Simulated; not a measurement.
# N: what the fields show

Input file:

```
crystal:
  lattice:
    - [-3.816551681, 0.0, 0.0]
    - [-1.9082758405, -3.3052307106, 0.0]
    - [-1.9082758405, 0.0, 14.8290392674]
  atoms:
    - { symbol: "N", position: [-0.1227474002, 0.3333333333, 0.9121614671] }
    - { symbol: "N", position: [0.1272525998, 0.3333333333, 0.4121614671] }
    - { symbol: "N", position: [-0.0855859331, 0.3333333333, 0.8378385329] }
    - { symbol: "N", position: [0.1644140669, 0.3333333333, 0.3378385329] }
    - { symbol: "N", position: [0.5855859331, 0.6666666667, 0.1621614671] }
    - { symbol: "N", position: [0.3355859331, 0.6666666667, 0.6621614671] }
    - { symbol: "N", position: [0.6227474002, 0.6666666667, 0.0878385329] }
    - { symbol: "N", position: [0.3727474002, 0.6666666667, 0.5878385329] }
basis:
  ecutwfc: 420
kpoints:
  mp_grid: { grid: [7, 7, 2] }
hamiltonian:
  xc: pbe
  dispersion: d3bj
scf:
  occupations: { method: gaussian, width: 0.05 }
output:
  forces: true
  stress: true
  eigenvalues: true
  write_density: true
  write_potential: true
  elf: true
  volumetric_format: npy
```

Launched as:

```sh
dft run input.yaml --threads 2 --pin off --max-ram 5120MiB --backend cpu --events-out ev --progress --plain --runs-dir out
```

Below, planes, directions and counts refer to the conventional cell (a = 6.61 Å, b = 3.82 Å, c = 15.19 Å, α = 90.00°, β = 102.57°, γ = 90.00°).

Space group C2/m; a cell that goes back to a database of computed crystals (as listed there, or changed since), not necessarily the ambient phase.

Theory: DFT PBE+D3(BJ), scalar-relativistic, plane waves, PAW.

In a PAW calculation such maps are meaningful between the atoms, not at the nuclei.

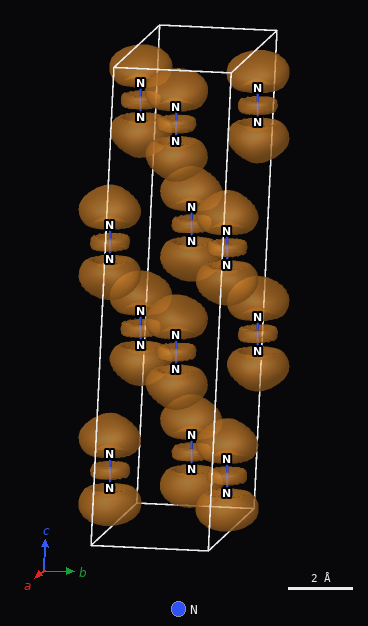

Figure 1. Isosurface of the ELF at 0.75 (orange), seen slightly off an axis. Only the valence region is drawn (cores and ρ < 0.01 e/Å³ removed). Sticks mark near contacts.

**Describe the localisation domains.**

The surface consists of eight regions between bonded N–N atoms (shared pairs) and 16 lobes on N, pointing away from the bonds (lone pairs), counted in one cell of 16 atoms. Any copies at cell faces, edges or corners count once.


N–N (1.10 Å): the ELF peaks at about 0.85 between the atoms (inside overlapping PAW spheres, so only a guide); a short, multiple covalent bond.

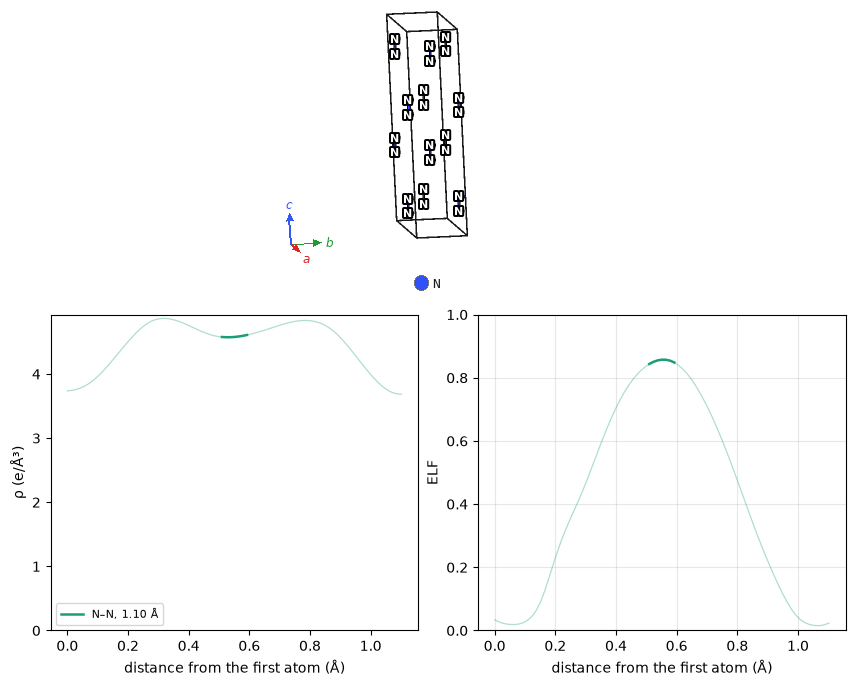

Figure 2. Valence electron density and ELF along straight lines between neighbouring atoms. Thin, pale parts lie inside the atomic spheres. The structure is drawn too.

**What kind of bonding do the profiles show?**

N–N (1.10 Å): the density is about 4.6 e/Å³ at the midpoint; the ELF peaks at about 0.85 between the atoms (inside overlapping PAW spheres, so only a guide): a short, multiple covalent bond.

**Does the calculation make it a metal, or give it a gap?**

It is gapped, with a Kohn–Sham gap of 7.0 eV on the k-point mesh (the band edges may lie off the mesh, which would make the gap smaller).

Cost: a run of the PBE+D3(BJ) single point behind this (8 atoms in its input) needed 9.9 s of wall time on 2 threads of Arm Neoverse V1, with a peak memory of 0.51 GiB. The host was shared, so the time is rough. The program was a development build.
